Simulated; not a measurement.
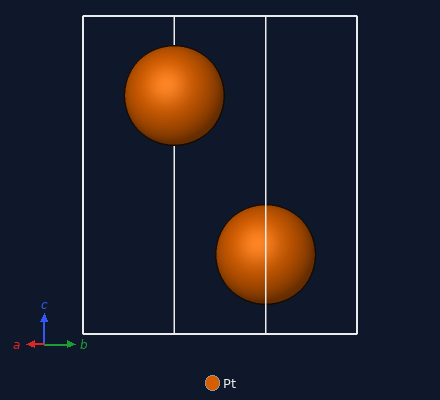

Pt (P6_3/mmc, No. 194): the end point of a relaxation with DFT r2SCAN, scalar-relativistic, plane waves, PAW.

```xyz
2
Lattice="2.7342 0.0000 0.0000 -1.3671 2.3679 0.0000 0.0000 0.0000 4.7607" Properties=species:S:1:pos:R:3 pbc="T T T"
Pt    1.3671    0.7893    3.5705
Pt    0.0000    1.5786    1.1902
```

**What will a HAADF-like image along [210] show? Simulated incoherent Z contrast: every atom adds Z^1.8 spread by a probe of 0.80 Å full width; channelling and multiple scattering are left out. The probe carries 15 % of its weight in a tail 2.5 times as wide. The display is stretched by a gamma of 0.8; percentages refer to the linear signal.**

The columns repeat on a rectangular net of 1.37 × 2.38 Å (plane group p2mm). All columns are alike (Pt). The shortest distance between visible columns is 1.37 Å in projection. Along the beam the structure repeats every 4.74 Å (by the cell; the image doesn't show it).

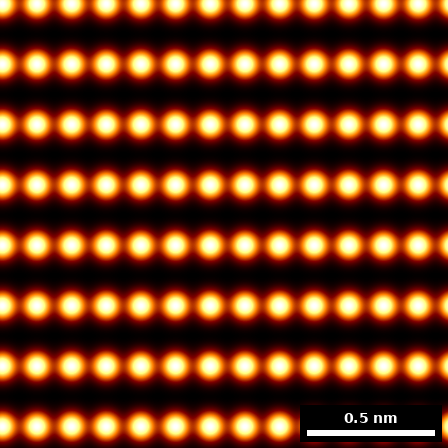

The simulated image.

Timing: the r2SCAN cell relaxation behind this (2 atoms in its input) took 79 s on one thread (processor not recorded). The program was a development build.
